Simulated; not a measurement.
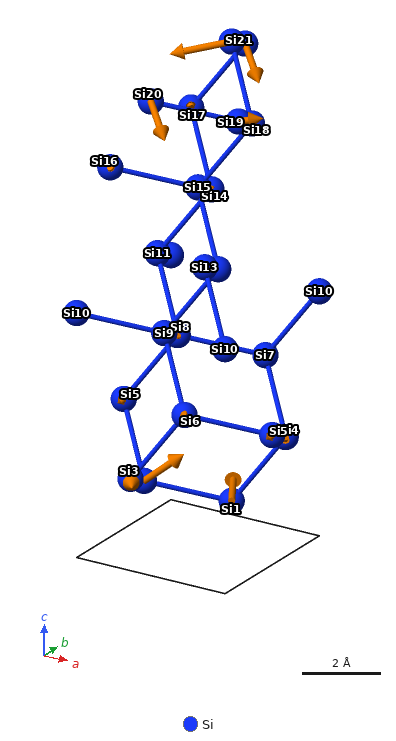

A (2 1 0) slab of Si as cut from the relaxed bulk. The orange arrows show how the atoms are displaced, magnified 2 times. The picture is a ball-and-stick view of the cell of the calculation, outlined in the plane, without the vacuum, seen slightly off an axis.

All numbers below come from DFT PBEsol, scalar-relativistic, plane waves, PAW. Set-up: plane-wave cutoff 420 eV; occupations gaussian; no spin polarisation. The k-mesh is chosen for each cell (12×12×12, 7×6×1). Smearing widths differ between the runs.

**Describe the change and its computed effect.**

The atoms of the slab are relaxed at the bulk's in-plane cell. The surface energy (mean of the two faces) falls from 2.15 to 1.56 J/m². The top spacing, between the Si and Si planes, goes from 0.61 to 0.84 Å (+38.8 %), the bottom one (Si to Si) from 0.61 to 0.84 Å (+38.8 %). The cell doesn't change. The largest moves relative to the structure's centre, 0.82 Å, are those of Si atoms. Near-neighbour distances before and after: Si–Si 2.353 → 2.341 to 2.530 Å.

Time and hardware: 3 of the runs behind this (inputs of 2 to 21 atoms) took 3.1 s to 15 min of wall time each, on 1 to 2 threads of Arm Neoverse V2 or Intel Xeon Platinum 8259CL (Skylake/Cascade Lake). The hosts were shared, and the program was a development build.
